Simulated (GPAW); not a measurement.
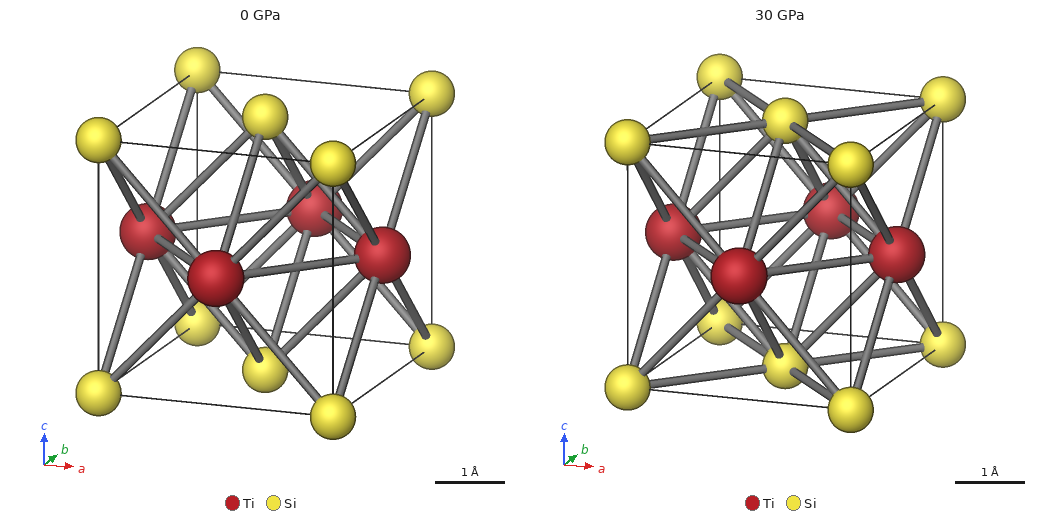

TiSi, space group Cmmm (No. 65), relaxed (cell and atoms) under a series of hydrostatic pressures; the conventional cell is drawn at the lowest and the highest, to one scale (sticks follow a distance rule). The start was a structure listed in the Materials Project. It needn't be the stable form of this composition.

Alike in all runs: GPAW 26.7.0; functional PBEsol; potentials PAW data sets generated in the run's folder for this functional; cutoff 600 eV; k mesh 8 × 8 × 6 on the run's cell of 2 atoms; occupations fermi-dirac, width 0.05 eV; no spin polarisation; no spin-orbit coupling.

```tsv
pressure (GPa)	volume (Å³/atom)	a (Å)	b (Å)	c (Å)
0.0	14.113	3.638	4.070	3.813
2.0	13.927	3.623	4.041	3.805
4.8	13.676	3.602	4.004	3.793
10.0	?	?	?	?
20.0	12.640	3.510	3.860	3.731
30.0	12.135	3.462	3.794	3.695
```

Question: What equation of state do the given rows imply, and what volume does it predict for the missing row?

Answer: The fit gives V0 = 14.12 Å³/atom, B0 = 141 GPa and B0′ = 4.5, which puts the volume at 10.0 GPa at 13.27 Å³/atom. The run gave volume 13.265 Å³/atom; a 3.568 Å; b 3.941 Å; c 3.773 Å.

Question: Which axis yields most up to 30 GPa?

Answer: The b axis: a −4.8 %, b −6.8 %, c −3.1 %, against −14.0 % in volume.

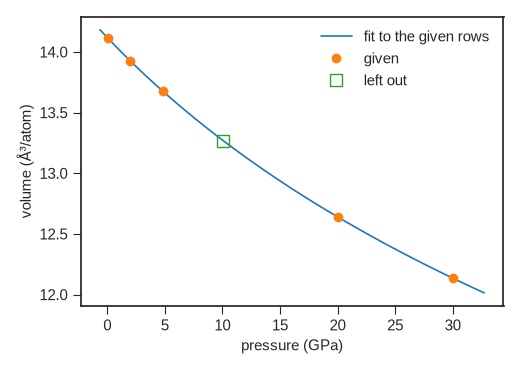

Volume against pressure, with the fit. The structure was kept in its own symmetry, so a change to another phase within this range wouldn't be seen.

Caveat: the grids may change between steps.

Timing: 6 timed runs behind this (PBEsol cell relaxation; inputs of 2 atoms) needed 94 s to 2.3 min of wall time each (median 1.9 min), on one thread of Arm Neoverse V2. The hosts were shared, so the times are rough.
